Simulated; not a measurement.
## Electronic structure of AlN in real space

Input file:

```
crystal:
  lattice:
    - [2.1839935596, -2.1839935596, 0.0]
    - [2.1839935596, 0.0, -2.1839935596]
    - [9.1727729503, 8.2991755265, 8.7359742384]
  atoms:
    - { symbol: Al, position: [0.6541733333, 0.6666666667, 0.0624666667] }
    - { symbol: Al, position: [-0.17916, 0.0, 0.8958] }
    - { symbol: Al, position: [0.2875066667, 0.3333333333, 0.2291333333] }
    - { symbol: Al, position: [0.5541733333, 0.6666666667, 0.5624666667] }
    - { symbol: Al, position: [-0.07916, 0.0, 0.3958] }
    - { symbol: Al, position: [0.1875066667, 0.3333333333, 0.7291333333] }
    - { symbol: "N", position: [0.5791733333, 0.6666666667, 0.4374666667] }
    - { symbol: "N", position: [0.94584, 1.0, 0.2708] }
    - { symbol: "N", position: [0.2125066667, 0.3333333333, 0.6041333333] }
    - { symbol: "N", position: [0.4791733333, 0.6666666667, 0.9374666667] }
    - { symbol: "N", position: [-0.15416, 0.0, 0.7708] }
    - { symbol: "N", position: [0.3125066667, 0.3333333333, 0.1041333333] }
basis:
  ecutwfc: 500
kpoints:
  mp_grid: { grid: [8, 8, 2] }
hamiltonian:
  xc: r2scan
scf:
  occupations: { method: gaussian, width: 0.05 }
output:
  forces: true
  stress: true
  eigenvalues: true
  write_density: true
  write_potential: true
  elf: true
  volumetric_format: npy
```

Run with:

```sh
dft run input.yaml --threads 2 --pin off --max-ram 5120MiB --backend cpu --events-out ev --progress --plain --runs-dir out
```

Below, planes, directions and counts refer to the conventional cell (a = 3.09 Å, b = 3.09 Å, c = 15.14 Å, α = 88.83°, β = 87.66°, γ = 60.00°).

Space group P1; a cell that goes back to a database of computed crystals (as listed there, or changed since), not necessarily the ambient phase; not relaxed (largest force 1.3 eV/Å).

All numbers below come from an electronic-structure code, DFT r2SCAN, scalar-relativistic, plane waves, PAW.

The density is the valence pseudo-density of a PAW calculation; it isn't the true density close to the nuclei.

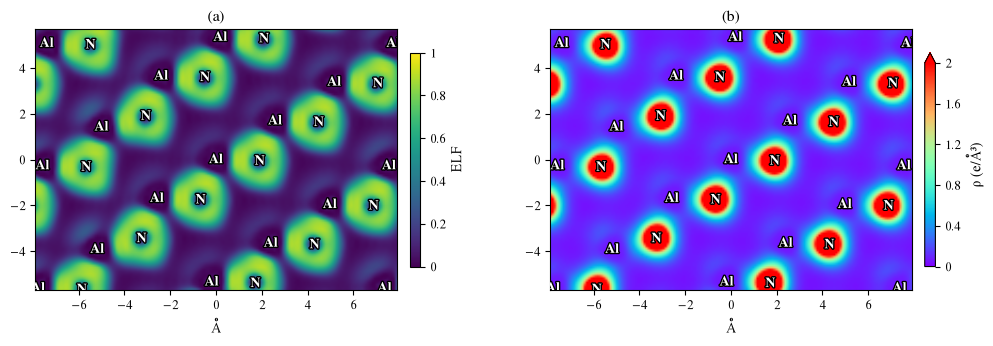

Figure 1. (a) ELF; (b) valence pseudo-density on the (11̄0) plane of the conventional cell.

> Describe what can be read from this map.

- The plane passes through Al and N nuclei.
- Al–N (1.89 Å): ρ at the midpoint is about 0.69 e/Å³; the ELF peaks at about 0.90 in the valence shell of N, 0.8 Å from its nucleus, and is about 0.85 at the midpoint.
- Al–N (1.99 Å): the density is about 0.58 e/Å³ at the midpoint; the ELF peaks at about 0.90 in the valence shell of N, 0.7 Å from its nucleus, and is about 0.85 at the midpoint.
- Between the atoms the lowest density in this plane is 0.05 e/Å³.

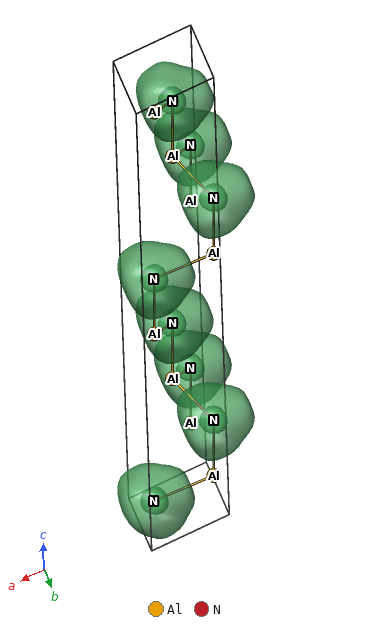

Figure 2. Isosurface of the ELF at 0.65 (green), seen at an oblique angle. Core shells and regions of very low density are left out. Sticks mark near contacts.

> Where are the electrons localised?

The surface consists of six regions on N in which the atom's valence shell and bonds are merged, counted in one cell of 12 atoms. Any copies at cell faces, edges or corners count once.

> Metal or insulator at this level of theory?

It is gapped, with a Kohn–Sham gap of 3.6 eV on the k-point mesh, an upper bound to the gap of this method.

The r2SCAN single point behind this (12 atoms in its input) took 30 s (wall time) on 2 threads of Arm Neoverse V2, with a peak memory of 0.72 GiB. The host was shared, so the time is rough. The program was a development build.
